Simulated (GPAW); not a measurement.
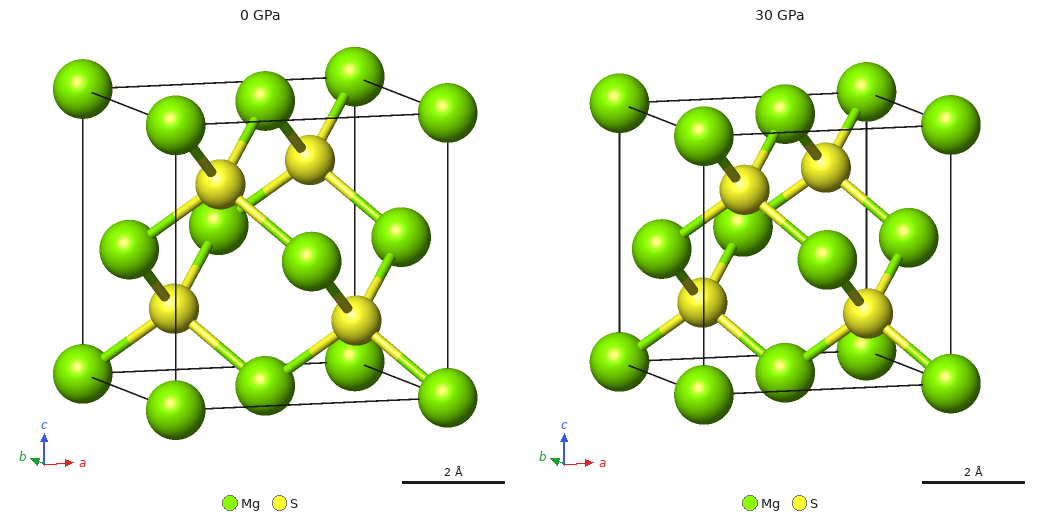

MgS, zinc blende type, space group F-43m (No. 216), relaxed (cell and atoms) under a series of hydrostatic pressures; the conventional cell is drawn at the lowest and the highest, to one scale (sticks follow a distance rule). The start was a structure listed in the Materials Project. It needn't be the stable form of this composition.

Alike in all runs: GPAW 26.7.0; functional PBEsol; potentials PAW data sets generated in the run's folder for this functional; cutoff 800 eV; k mesh 8 × 8 × 8 on the run's cell of 2 atoms; occupations fermi-dirac, width 0.05 eV; no spin polarisation; no spin-orbit coupling.

```tsv
pressure (GPa)	volume (Å³/atom)	a (Å)	gap (eV)
0.0	22.591	5.654	3.31
2.1	?	?	?
5.0	20.982	5.516	3.63
9.9	19.819	5.412	3.56
20.0	18.114	5.252	3.42
30.0	16.919	5.134	3.29
```

Q: What equation of state do the given rows imply, and what volume does it predict for the missing row?

A: The fit gives V0 = 22.59 Å³/atom, B0 = 58 GPa and B0′ = 4.0, which puts the volume at 2.1 GPa at 21.85 Å³/atom. The run gave volume 21.847 Å³/atom; a 5.591 Å; gap 3.48 eV.

Q: How does the gap move over the whole range?

A: It turns on the way: 3.31 eV at the start, 3.63 eV at 5 GPa and 3.29 eV at the end.

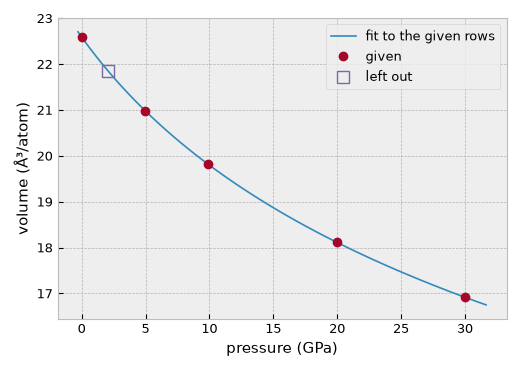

Volume against pressure, with the fit. The structure was kept in its own symmetry, so a change to another phase within this range wouldn't be seen. Gaps are the least found among the computed k-points, which can miss the band edges.

Caveat: the grids may change between steps.

Time and hardware: 6 timed runs behind this (PBEsol cell relaxation; inputs of 2 atoms) needed 56 to 86 s of wall time each (median 76 s), on one thread of Arm Neoverse V1. The hosts were shared with other jobs, which can slow a run.
